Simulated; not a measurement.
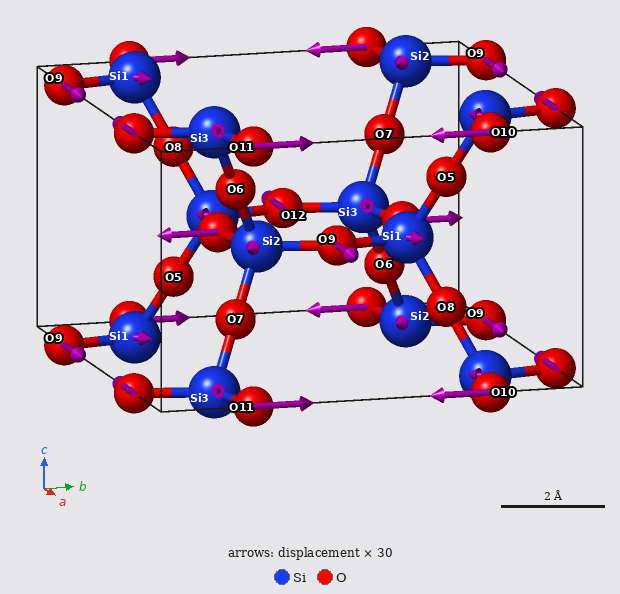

A relaxation of solid SiO2 (set up in I4/mmm). The starting structure is drawn; purple arrows show the displacements (the part carried along by the change of the cell is left out), magnified 30 times.

Style: ball-and-stick. Shown: the conventional cell (2 times the calculation's cell), slightly off an axis. Lengths and directions refer to the drawn axes.

Case: volume × 0.88, shape and atoms relaxed.

Method: DFT PBE, scalar-relativistic, plane waves, PAW. Set-up: plane-wave cutoff 420 eV; k-point mesh 6 × 6 × 6; occupations gaussian; smearing width 0.02 eV; no spin polarisation; cell relaxed at fixed volume; force threshold 0.01 eV/Å; at most 30 steps.

Q: Atoms of which element are displaced furthest, and by how much?

A: Oxygen: up to 0.041 Å, against 0.013 Å for silicon.

Q: What happened in the run?

A: The energy falls by 2.4 meV per atom in 3 accepted moves (5 points after the start). The largest force component goes from 0.28 to 0.00081 eV/Å. Pressure: 20.38 GPa at the start and 18.92 GPa at the end. The line search rejected the trial step at point 3 of the run, counted from 0. The SCF was repeated once at an unchanged geometry on a basis and grid sized afresh for the cell, which shifted the energy by 0.1 meV per atom at most. The largest moves relative to the cell, 0.041 Å, are those of O atoms. By element the largest moves are O 0.041 Å, Si 0.013 Å. The drawn cell changes at constant volume: a = b 8.544 → 8.487 Å (−0.7 %), c 5.161 → 5.230 Å (+1.3 %). Some distances before and after: O–Si 1.564 → 1.570 Å, O–Si 1.552 → 1.556 Å. Among the angles between lasting bonds that change: O–Si–O 115.3° → 117.5°, Si–O–Si 154.7° → 152.5°. The space group stays I4/mmm (No. 139).

The PBE fixed-volume relaxation behind this (12 atoms in its input) took 44 s on 2 threads of Intel Xeon at 2.6 GHz (Ice Lake), with a peak memory of 0.64 GiB. The command was `dft run input.yaml --threads 2 --pin off --max-ram 5120MiB --backend cpu --events-out ev --progress --plain --runs-dir out`. The host was shared, so the time is rough. The program was a development build.
